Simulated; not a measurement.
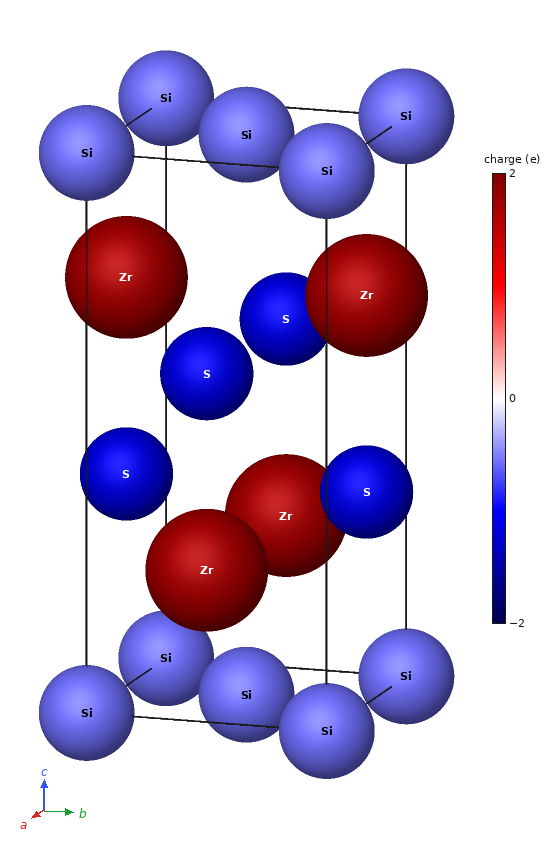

An orthographic spheres-only view of the structure, slightly off an axis. The simulation cell is drawn as a box. The atoms of this ZrSiS cell are coloured by their Bader charge.

The calculation used DFT, PAW plane waves, PBE, with plane waves up to 420 eV, 9×9×4 k-points, Fermi-Dirac smearing of 0.1 eV, no spin polarisation.

Who donates electrons here and who accepts them?

Most positive: Zr; most negative: S. Charges: about Zr +1.7 e; Si -0.6 e; S -1.2 e.

Shown is a structure as deposited in the Crystallography Open Database, scaled to 104.9 % of the listed volume, as it stood before any relaxation. It was the input of a calculation with the program.

At this level of theory the cell isn't at rest (stretched, at -5 GPa), so its distances can differ from those at equilibrium, the more so the softer the solid.

The run behind this (6 atoms in its input) took 39 s (wall time) on one thread (processor not recorded). The program was a development build.
